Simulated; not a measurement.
# What a change does: single-point calculation on Hf

System: Hf (I4/mmm, 1 atom in the cell).
Method of run 1: DFT PBEsol, scalar-relativistic, plane waves, PAW, no spin polarisation.

The structure derives from an entry of the Crystallography Open Database. Text and figures count atoms from 1; the logs count them from 0 in places.

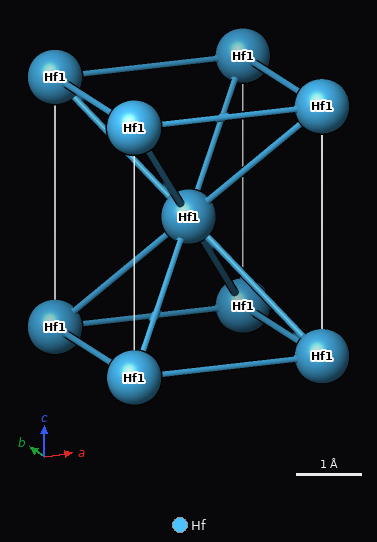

The input geometry (ball-and-stick view of the cell 2 times as large as that of the calculation, set on its symmetry axes, seen slightly off an axis; atoms are numbered from 1 in the order of the input). An atom can appear more than once, as a periodic image. Near neighbours in the periodic cell (some may lie outside the picture): Hf has 12 Hf at 2.99 to 3.14 Å.

**The input, run 1**
```yaml
crystal:
  lattice:
    - [0.0, 2.22, 2.22]
    - [1.998, 0.0, 2.22]
    - [1.998, 2.22, 0.0]
  atoms:
    - { symbol: Hf, position: [0.0, 0.0, 0.0] }
basis:
  ecutwfc: 420
kpoints:
  mp_grid: { grid: [18, 18, 18] }
hamiltonian:
  xc: pbesol
scf:
  occupations: { method: gaussian, width: 0.15 }
output:
  forces: true
  stress: true
  eigenvalues: true
```

Launched with:
```bash
dft run input.yaml --threads 1 --pin off --max-ram 2560MiB --backend cpu --events-out ev --progress --plain --runs-dir out
```

Hardware: 1 thread of Arm Neoverse V1, 24 GiB of memory available, shared host.

**Output, shortened to warnings, some set-up lines, iterations and results (run 1)**
```
Basis set: ecut = 420 eV, 371 PW (Γ), exchange–correlation on 48×40×40 points (8 copies of the dense FFT grid, shifted against one another)
Symmetry: 16 space group operations
k-points: 480 of 5832
Initial density: superposition of atomic densities (neutral atoms: chi_scale 0, normalization atom), corrected by the library's trained network
[...]
SCF iter   1: F=—  HF=-15597.880231 eV  |F-HF|=—  |Δ(HF+E_count)|=         —  Δρ=2.93e-3  dr2=8.37e-4  ethr=1.77e-3  ⟨swp⟩=5.2  Hψ=36173  notcnv=0
SCF iter   2: F=—  HF=-15597.880330 eV  |F-HF|=—  |Δ(HF+E_count)|=   9.91e-5  Δρ=1.61e-3  dr2=2.34e-4  ethr=3.22e-6  ⟨swp⟩=2.2  Hψ=17591  notcnv=0
SCF iter   3: F=—  HF=-15597.880417 eV  |F-HF|=—  |Δ(HF+E_count)|=   8.73e-5  Δρ=7.15e-4  dr2=6.92e-5  ethr=9.01e-7  ⟨swp⟩=2.1  Hψ=12338  notcnv=0
SCF iter   4: F=—  HF=-15597.880397 eV  |F-HF|=—  |Δ(HF+E_count)|=   2.01e-5  Δρ=1.37e-4  dr2=2.83e-6  ethr=2.66e-7  ⟨swp⟩=2.0  Hψ=14396  notcnv=0
SCF iter   5: F=—  HF=-15597.880402 eV  |F-HF|=—  |Δ(HF+E_count)|=   4.95e-6  Δρ=3.97e-5  dr2=1.83e-7  ethr=1.09e-8  ⟨swp⟩=2.1  Hψ=14389  notcnv=0
SCF iter   6: F=-15597.880402 eV  HF=-15597.880402 eV  |F-HF|=1.00e-8  |Δ(HF+E_count)|=   1.57e-7  Δρ=9.27e-6  dr2=1.40e-8  ethr=3.85e-10  ⟨swp⟩=6.3  Hψ=39160  notcnv=0
SCF 1 converged in 6 iterations: F = -15597.880402 eV  dr2 = 1.40e-8
SCF converged after 6 iterations
Free energy (F): -15597.880402 eV
Harris-Foulkes:  -15597.880402 eV  (|F-HF|=1.00e-8)
Internal energy: -15597.863782 eV  (E = F + TS)
E sigma→0 (E₀):  -15597.872092 eV
Entropy (-TS):   -0.016620 eV (-16.620 meV/atom)
Fermi energy:    22.480820 eV
--- Per-component energies (eV) ---
  E_band       = 115.336330
  E_kinetic    = 429.881002
  E_local      = -4730.999706  (includes V_loc(G=0)·N_el)
  E_nonlocal   = -1238.147035
  E_hartree    = 2253.439216
  E_xc         = -299.622210
  E_vxc        = -268.424098  (∫ρ·V_xc dr)
  E_paw        = -6808.548787  (= ΣΔE_a)
  E_vpaw       = 1416.155164  (= ΣTr[D̂ρ^β])
  E_aug_tail   = -0.000001  (compensation charges beyond the density's cutoff)
  E_ewald      = -5205.117351
  E_core_change = 1.251092  (= ΣΔE_core)
  E_smearing   = -0.016620  (= −TS)
  E_closure    = 0.000000  (closes the sum)
  Σ components = -15597.880402   (vs F -15597.880402, Δ=0.00e0)
--- Forces (eV/Å), atoms counted from 1 ---
  atom   1  Hf    -0.00000000    -0.00000000    -0.00000000
  max |Σ_I F_I| component: 7.03e-31 eV/Å
--- Stress (GPa, compression-positive) ---
       14.067793       0.000000      -0.000000
        0.000000       9.722048      -0.000000
       -0.000000      -0.000000       9.722048
  P = ⅓ Tr σ = 11.1706 GPa (111.706 kbar)
```

For run 2 the input was changed thus:
```diff
-    - [1.998, 0.0, 2.22]
-    - [1.998, 2.22, 0.0]
+    - [2.1645, 0.0, 2.22]
+    - [2.1645, 2.22, 0.0]
```

How does run 2 compare with run 1?

With the same functional and potentials, run 2 lies 81.8 meV per atom lower. The pressure goes from 11.17 to 1.19 GPa. The volume per atom goes from 19.69 to 21.34 Å³. The number of SCF iterations is the same. The plane waves at Γ go from 371 to 411.

**Output, shortened to warnings, some set-up lines, iterations and results (run 2)**
```
Basis set: ecut = 420 eV, 411 PW (Γ), exchange–correlation on 48×48×48 points (8 copies of the dense FFT grid, shifted against one another)
Symmetry: 16 space group operations
k-points: 480 of 5832
Initial density: superposition of atomic densities (neutral atoms: chi_scale 0, normalization atom), corrected by the library's trained network
[...]
SCF iter   1: F=—  HF=-15597.962054 eV  |F-HF|=—  |Δ(HF+E_count)|=         —  Δρ=2.53e-3  dr2=5.89e-4  ethr=1.77e-3  ⟨swp⟩=4.8  Hψ=33882  notcnv=0
SCF iter   2: F=—  HF=-15597.962093 eV  |F-HF|=—  |Δ(HF+E_count)|=   3.88e-5  Δρ=1.46e-3  dr2=1.74e-4  ethr=2.27e-6  ⟨swp⟩=2.1  Hψ=17051  notcnv=0
SCF iter   3: F=—  HF=-15597.962183 eV  |F-HF|=—  |Δ(HF+E_count)|=   9.04e-5  Δρ=4.32e-4  dr2=1.73e-5  ethr=6.71e-7  ⟨swp⟩=2.0  Hψ=12486  notcnv=0
SCF iter   4: F=—  HF=-15597.962186 eV  |F-HF|=—  |Δ(HF+E_count)|=   2.73e-6  Δρ=4.51e-5  dr2=1.17e-7  ethr=6.65e-8  ⟨swp⟩=2.0  Hψ=14414  notcnv=0
SCF iter   5: F=—  HF=-15597.962186 eV  |F-HF|=—  |Δ(HF+E_count)|=   6.17e-7  Δρ=9.27e-6  dr2=1.11e-8  ethr=4.50e-10  ⟨swp⟩=2.0  Hψ=14446  notcnv=0
SCF iter   6: F=-15597.962186 eV  HF=-15597.962186 eV  |F-HF|=7.49e-9  |Δ(HF+E_count)|=   4.91e-9  Δρ=1.49e-6  dr2=2.14e-10  ethr=4.27e-11  ⟨swp⟩=4.1  Hψ=27264  notcnv=0
SCF 1 converged in 6 iterations: F = -15597.962186 eV  dr2 = 2.14e-10
SCF converged after 6 iterations
Free energy (F): -15597.962186 eV
Harris-Foulkes:  -15597.962186 eV  (|F-HF|=7.49e-9)
Internal energy: -15597.946378 eV  (E = F + TS)
E sigma→0 (E₀):  -15597.954282 eV
Entropy (-TS):   -0.015808 eV (-15.808 meV/atom)
Fermi energy:    20.625171 eV
--- Per-component energies (eV) ---
  E_band       = 62.855228
  E_kinetic    = 426.326644
  E_local      = -4948.765464  (includes V_loc(G=0)·N_el)
  E_nonlocal   = -1238.545067
  E_hartree    = 2336.246450
  E_xc         = -298.320973
  E_vxc        = -266.712335  (∫ρ·V_xc dr)
  E_paw        = -6807.711006  (= ΣΔE_a)
  E_vpaw       = 1418.057932  (= ΣTr[D̂ρ^β])
  E_aug_tail   = -0.000001  (compensation charges beyond the density's cutoff)
  E_ewald      = -5068.428051
  E_core_change = 1.251092  (= ΣΔE_core)
  E_smearing   = -0.015808  (= −TS)
  E_closure    = -0.000000  (closes the sum)
  Σ components = -15597.962186   (vs F -15597.962186, Δ=0.00e0)
--- Forces (eV/Å), atoms counted from 1 ---
  atom   1  Hf     0.00000000     0.00000000     0.00000000
  max |Σ_I F_I| component: 7.70e-33 eV/Å
--- Stress (GPa, compression-positive) ---
        2.120538      -0.000000       0.000000
       -0.000000       0.720339      -0.000000
        0.000000       0.000000       0.720339
  P = ⅓ Tr σ = 1.1871 GPa (11.871 kbar)
```

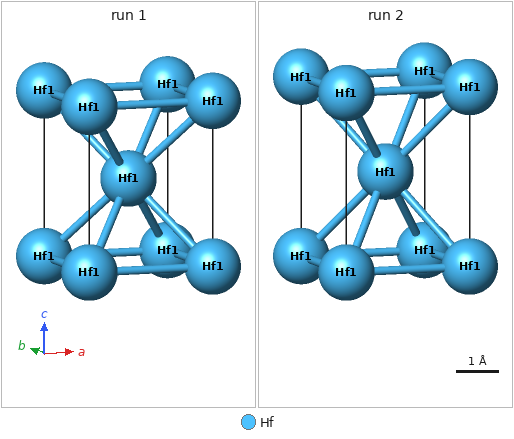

The two input geometries at one scale (ball-and-stick view of the cell 2 times as large as that of the calculation, set on its symmetry axes, seen slightly off an axis). No atom moves by more than 0.005 Å relative to the cell. Cell: a = b stay at 3.140 Å, c 3.996 → 4.329 Å (+8.3 %). Volume +8.3 %. Among the contacts that change: Hf1–Hf1 2.987 → 3.101 Å.

**The two runs side by side**

| quantity | run 1 | run 2 |
| --- | --- | --- |
| outcome | converged | converged |
| free energy per atom (eV) | −15597.8804 | −15597.9622 |
| energy per atom, smearing taken to zero (eV) | −15597.8721 | −15597.9543 |
| gap on the mesh (eV) | 0.00 | 0.00 |
| pressure (GPa) | 11.17 | 1.19 |
| volume per atom (Å³) | 19.69 | 21.34 |
| largest force (eV/Å) | 0.000 | 0.000 |
| SCF iterations | 6 | 6 |
| irreducible k-points | 480 | 480 |
| plane waves at Γ | 371 | 411 |
| wall time (shared host) | 9.4 s | 9 s |

For both runs: Spin–orbit coupling is left out, which matters for Hf. For run 1: The cell is under a pressure of 11.2 GPa at this level, so it is not at its volume of zero pressure.
